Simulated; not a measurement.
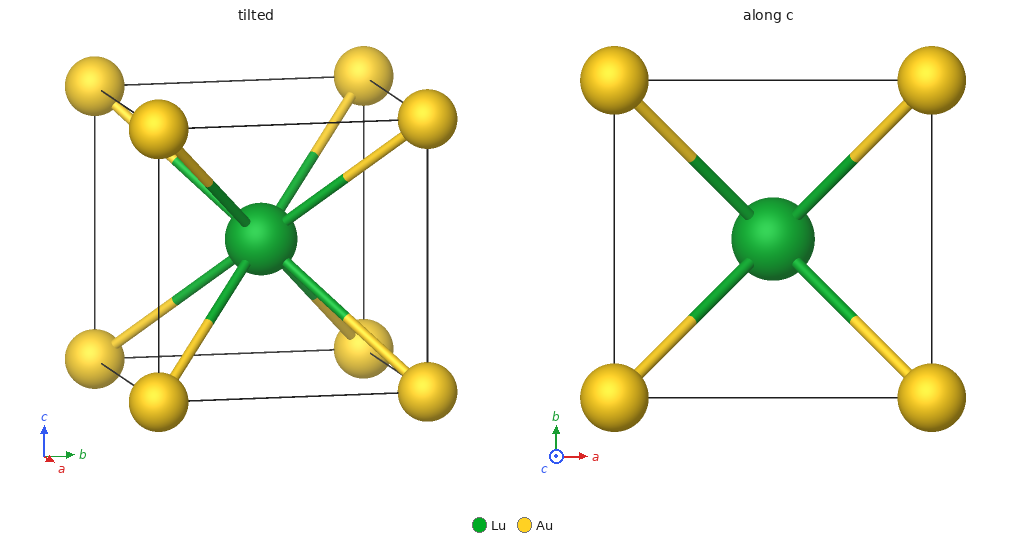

Drawn in the ball-and-stick manner and seen slightly off an axis and along the c axis. The outline marks the conventional unit cell.

> Count the atoms and give the formula.

LuAu. The cell holds 1 Lu, 1 Au, counting shared atoms by their share.

> State the lattice type.

Primitive cubic.

> Identify the structure type.

Caesium chloride (CsCl, B2) type.

> What are the neighbours of Lu?

Each Lu has eight Au in a cubic arrangement.

> In how many dimensions do the bonds extend?

The bonds build a three-dimensional framework.

The model was built from a structure as deposited in the Crystallography Open Database. Earlier steps of the study may have refined or changed the cell and positions. It was run through an electronic-structure code as a DFT input.

Cost: the run behind this (2 atoms in its input) took 33 s of wall time on one thread (processor not recorded). The program was a development build.
